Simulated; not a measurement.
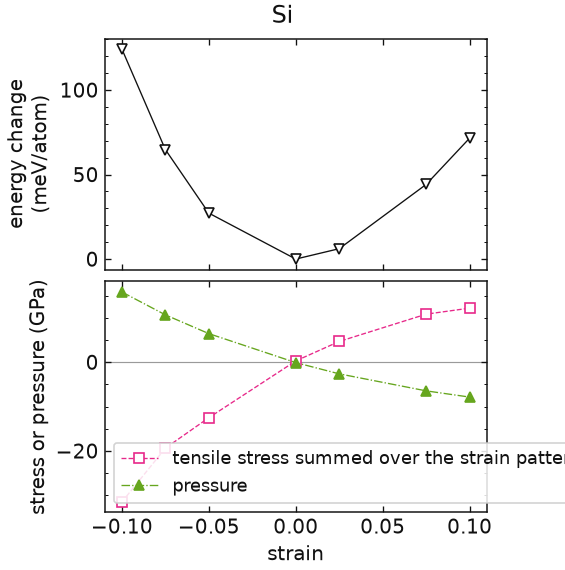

**Figure.** Energy change, tensile stress summed over the strain pattern and pressure against strain for Si, space group Fmmm (No. 69).

The energy rises on both sides of the starting structure, which is therefore the lowest of these points. The energy change is 124 meV/atom at strain −0.100 and 72 meV/atom at 0.100; the lowest computed point is at strain 0.000 (0 meV/atom), and no other minimum shows. The tensile stress summed over the strain pattern rises from −31.5 GPa at strain −0.100 to 12.2 GPa at 0.100, and changes sign near −0.001. The pressure falls from 15.8 GPa at strain −0.100 to −7.9 GPa at 0.100, and changes sign near −0.001. The slope of stress against strain at the start, which at zero pressure is the clamped-ion constant C33, is 192 GPa.

Computed with an electronic-structure code: homogeneous strain of a crystal along one Voigt pattern with engineering shear, fractional coordinates fixed, by plane-wave density functional theory with PAW datasets, free energies less that of the undisturbed cell, pressure positive in compression; scalar-relativistic. Level: r2SCAN, no spin polarisation.

- wave cutoff: 500 eV
- k mesh: 10×10×8
- occupations: Gaussian
- smearing width: 0.15 eV
- k shift: (0, 0, 0) (mesh steps)
- start: relaxed
- strain pattern: (0, 0, 1, 0, 0, 0) (xx yy zz yz xz xy with engineering shear)

The given structure:
```yaml
crystal:
  lattice:
    - [4.60416, -2.45534, 0.00000]
    - [4.60416, 2.45534, 0.00000]
    - [0.00000, 0.00000, 5.37528]
  atoms:
    - { symbol: Si, position: [0.49999, 0.50001, 0.77085] }
    - { symbol: Si, position: [0.50001, 0.49999, 0.22915] }
    - { symbol: Si, position: [0.00001, 0.99999, 0.27085] }
    - { symbol: Si, position: [0.99999, 0.00001, 0.72915] }
    - { symbol: Si, position: [0.72515, 0.72515, 0.50000] }
    - { symbol: Si, position: [0.22515, 0.22515, 0.00000] }
    - { symbol: Si, position: [0.27485, 0.27485, 0.50000] }
    - { symbol: Si, position: [0.77485, 0.77485, 0.00000] }
```

Run times: 7 of the runs behind this (r2SCAN single point; inputs of 8 atoms) took 29 to 41 s of wall time each (median 31 s), on 2 threads of Arm Neoverse V2. Launch command: `dft run input.yaml --threads 2 --pin off --max-ram 5120MiB --backend cpu --events-out ev --progress --plain --runs-dir out`. The hosts were shared, and the program was a development build.
